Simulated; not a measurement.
GaN

Input

```
crystal:
  lattice:
    - [0.0, 0.0, 5.2431684049]
    - [3.2183708151, 5.5743817694, 0.0]
    - [-6.4367416303, 0.0, 0.0]
  atoms:
    - { symbol: Ga, position: [0.4991348624, 0.1666666667, 0.3333333333] }
    - { symbol: Ga, position: [0.4991348624, 0.1666666667, 0.8333333333] }
    - { symbol: Ga, position: [0.4991348624, 0.6666666667, 0.3333333333] }
    - { symbol: Ga, position: [0.4991348624, 0.6666666667, 0.8333333333] }
    - { symbol: Ga, position: [0.9991348624, 0.3333333333, 0.6666666667] }
    - { symbol: Ga, position: [0.9991348624, 0.3333333333, 0.1666666667] }
    - { symbol: Ga, position: [0.9991348624, 0.8333333333, 0.6666666667] }
    - { symbol: Ga, position: [0.9991348624, 0.8333333333, 0.1666666667] }
    - { symbol: "N", position: [0.8758651376, 0.1666666667, 0.3333333333] }
    - { symbol: "N", position: [0.8758651376, 0.1666666667, 0.8333333333] }
    - { symbol: "N", position: [0.8758651376, 0.6666666667, 0.3333333333] }
    - { symbol: "N", position: [0.8758651376, 0.6666666667, 0.8333333333] }
    - { symbol: "N", position: [0.3758651376, 0.3333333333, 0.6666666667] }
    - { symbol: "N", position: [0.3758651376, 0.3333333333, 0.1666666667] }
    - { symbol: "N", position: [0.3758651376, 0.8333333333, 0.6666666667] }
    - { symbol: "N", position: [0.3758651376, 0.8333333333, 0.1666666667] }
basis:
  ecutwfc: 420
  xc_grid: 2
kpoints:
  mp_grid: { grid: [3, 3, 3], shift: [0.0, 0.0, 0.0] }
hamiltonian:
  xc: pbe
scf:
  occupations: { method: gaussian, width: 0.01 }
output:
  forces: true
  stress: true
  eigenvalues: true
  write_density: true
  write_potential: true
  elf: true
  volumetric_format: npy
```

Launched as:

```sh
dft run input.yaml --threads 4 --pin off --max-ram 8192MiB --backend cpu --events-out ev --progress --plain --runs-dir out
```

Space group P6₃mc; a cell that goes back to a database of computed crystals (as listed there, or changed since), not necessarily the ambient phase.

Theory: DFT PBE, scalar-relativistic, plane waves, PAW.

Core electrons are frozen (PAW), and the valence fields are smoothed inside the atomic spheres.

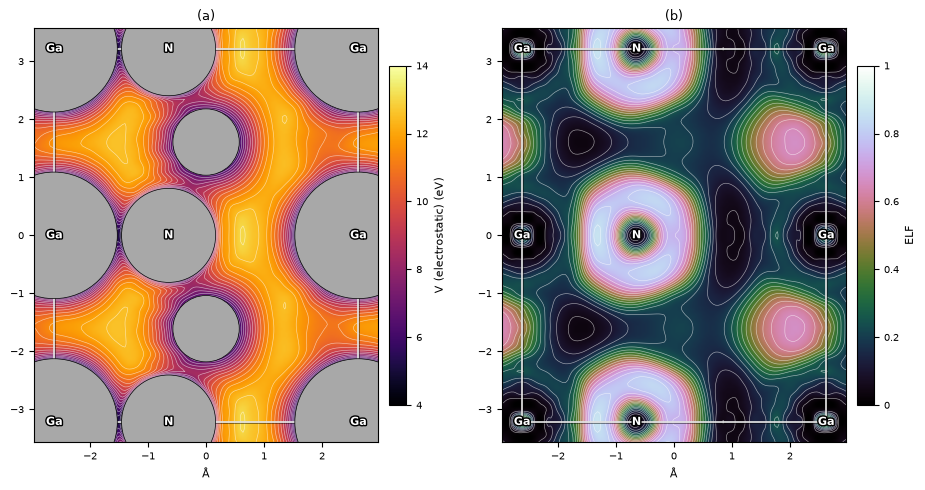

Figure 1. (a) electrostatic potential energy of an electron; (b) electron localisation function on the (010) plane of the calculation cell. Grey discs cover the atomic cores in the potential map.

Question: Interpret the plot.

Answer: Atoms in the plane: Ga and N.
Atoms just off the plane (Ga, 0.9 Å away and N, 0.9 Å away) can leave unmarked features too.
Ga–N (1.98 Å): the ELF peaks at about 0.85 in the valence shell of N, 0.7 Å from its nucleus, and is about 0.45 at the midpoint.
Outside the cores the potential energy rises away from the atoms and is highest about 1.3 Å from the nearest atoms; its zero is arbitrary.

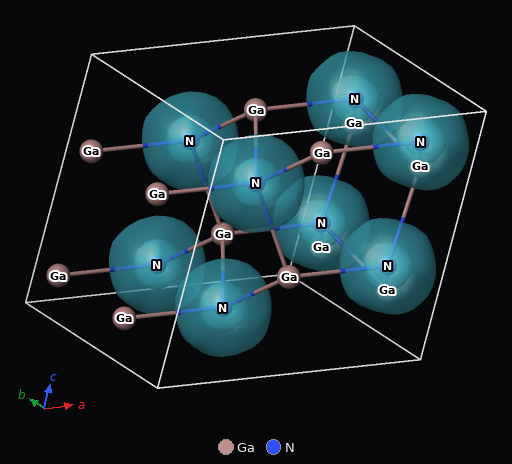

Figure 2. Isosurface of the ELF at 0.7 (cyan), seen slightly off an axis. Only the valence region is drawn (cores and ρ < 0.01 e/Å³ removed). Sticks mark near contacts.

Question: Identify the bonds, lone pairs and shells in this picture.

Answer: At this value the surface marks out eight regions wrapped around N (the valence shell of each), counted in one cell of 16 atoms. Any copies at cell faces, edges or corners count once. Profiles from the grid: Ga–N (1.97 Å): the ELF peaks at about 0.85 in the valence shell of N, 0.7 Å from its nucleus, and is about 0.45 at the midpoint.

Question: Does the calculation make it a metal, or give it a gap?

Answer: It is gapped, with a Kohn–Sham gap of 1.7 eV on the k-point mesh (the band edges may lie off the mesh, which would make the gap smaller).

Timing: the PBE single point behind this (16 atoms in its input) needed 14 s of wall time on 4 threads of AMD EPYC (Zen 3), with a peak memory of 0.65 GiB. The host was shared, and the program was a development build.
